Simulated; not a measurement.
CsTe$_{2}$O$_{6}$

Input file:

```
crystal:
  lattice:
    - [3.6586219561, 2.1123063712, 6.1235339695]
    - [-3.6586219561, 2.1123063712, 6.1235339695]
    - [0.0, -4.2246127424, 6.1235339695]
  atoms:
    - { symbol: Cs, position: [0.8773129966, 0.8773129966, 0.8773129966] }
    - { symbol: Cs, position: [0.1226870034, 0.1226870034, 0.1226870034] }
    - { symbol: Te, position: [0.5, 0.0, 0.5] }
    - { symbol: Te, position: [0.5, 0.5, 0.0] }
    - { symbol: Te, position: [0.5, 0.5, 0.5] }
    - { symbol: Te, position: [0.0, 0.5, 0.5] }
    - { symbol: O, position: [0.5748180134, 0.1848739756, 0.1848739756] }
    - { symbol: O, position: [0.8377686993, 0.4289488723, 0.4289488723] }
    - { symbol: O, position: [0.8151260244, 0.4251819866, 0.8151260244] }
    - { symbol: O, position: [0.1848739756, 0.5748180134, 0.1848739756] }
    - { symbol: O, position: [0.4289488723, 0.4289488723, 0.8377686993] }
    - { symbol: O, position: [0.4251819866, 0.8151260244, 0.8151260244] }
    - { symbol: O, position: [0.4289488723, 0.8377686993, 0.4289488723] }
    - { symbol: O, position: [0.5710511277, 0.1622313007, 0.5710511277] }
    - { symbol: O, position: [0.8151260244, 0.8151260244, 0.4251819866] }
    - { symbol: O, position: [0.5710511277, 0.5710511277, 0.1622313007] }
    - { symbol: O, position: [0.1622313007, 0.5710511277, 0.5710511277] }
    - { symbol: O, position: [0.1848739756, 0.1848739756, 0.5748180134] }
kpoints:
  mp_grid: { grid: [4, 4, 4] }
  band_path:
    path:
      - [0.0, 0.0, 0.0]
      - [0.5, 0.5, 0.5]
      - [0.7540068328, 0.2459931672, 0.5]
      - [0.5, -0.2459931672, 0.2459931672]
      - [0.5, 0.0, 0.0]
      - [0.3729965836, -0.3729965836, 0.0]
      - [0.6270034164, 0.0, 0.3729965836]
      - [0.5, 0.0, 0.5]
      - [0.395833, 0.494792, -0.390625]
    npoints: 1
hamiltonian:
  xc: r2scan
scf:
  occupations: { method: fixed }
  n_extra_bands: 8
output:
  forces: true
  stress: true
  eigenvalues: true
  write_density: true
  write_potential: true
  elf: true
  volumetric_format: npy
```

Below, planes, directions and counts refer to the conventional cell (a = 7.32 Å, b = 7.32 Å, c = 18.37 Å, α = 90.00°, β = 90.00°, γ = 120.00°).

Space group R-3m; a cell that goes back to a database of computed crystals (as listed there, or changed since), not necessarily the ambient phase; started from the database structure prototype, which need not be the ambient phase.

These are results of an electronic-structure code, DFT, r2SCAN, plane waves, PAW, not measurements.

In a PAW calculation such maps are meaningful between the atoms, not at the nuclei.

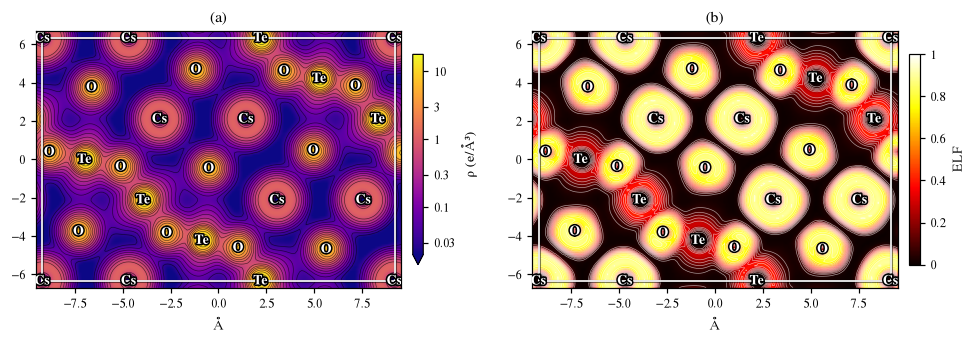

Figure 1. (a) valence charge density (pseudo); (b) electron localisation function on the (110) plane of the conventional cell.

What does the map show?

The plane passes through Cs, Te and O nuclei. Te–O (1.90 Å): ρ is about 0.99 e/Å³ halfway; the ELF peaks at about 0.75 in the valence shell of O, 0.6 Å from its nucleus, and is about 0.45 at the midpoint. Cs–O (3.20 Å): ρ at the midpoint is about 0.09 e/Å³, with its minimum of 0.08 e/Å³ about 1.8 Å from Cs; the ELF is about 0.05 at the midpoint: a closed-shell, largely ionic contact. Te–O (2.10 Å): the density is about 0.68 e/Å³ at the midpoint; the ELF peaks at about 0.80 in the valence shell of O, 0.6 Å from its nucleus, and drops to about 0.35 between the two atoms. Cs–O (3.66 Å): ρ is about 0.04 e/Å³ halfway; the ELF is about 0 at the midpoint: an ionic contact with no shared pair. Between the atoms the lowest density in this plane is 0.01 e/Å³. The features right at Cs lie inside the PAW spheres, where the map follows smoothed inner orbitals and isn't to be read closely.

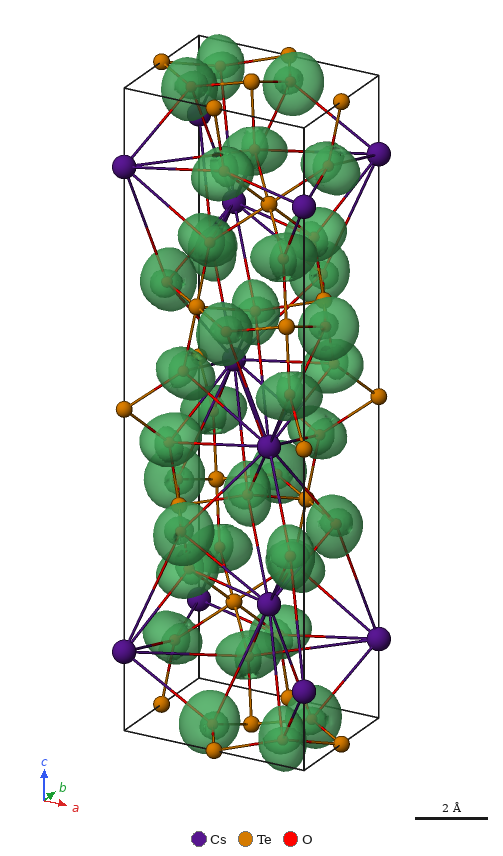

Figure 2. Isosurface of the ELF at 0.75 (green), seen slightly off an axis. Core shells and regions of very low density are left out. Sticks mark near contacts.

Describe the localisation domains.

The surface consists of 36 regions wrapped around O (the valence shell of each), counted in one cell of 54 atoms. Any copies at cell faces, edges or corners count once.

Does the calculation make it a metal, or give it a gap?

It is gapped, with a Kohn–Sham gap of 0.97 eV at the computed k-points (the band edges may lie off the mesh, which would make the gap smaller).

The r2SCAN single point behind this (18 atoms in its input) needed 8.5 s (wall time) on one NVIDIA H100 GPU, with 4 threads of AMD EPYC 7R13 (Zen 3). The host was shared, so the time is rough. The program was a development build.
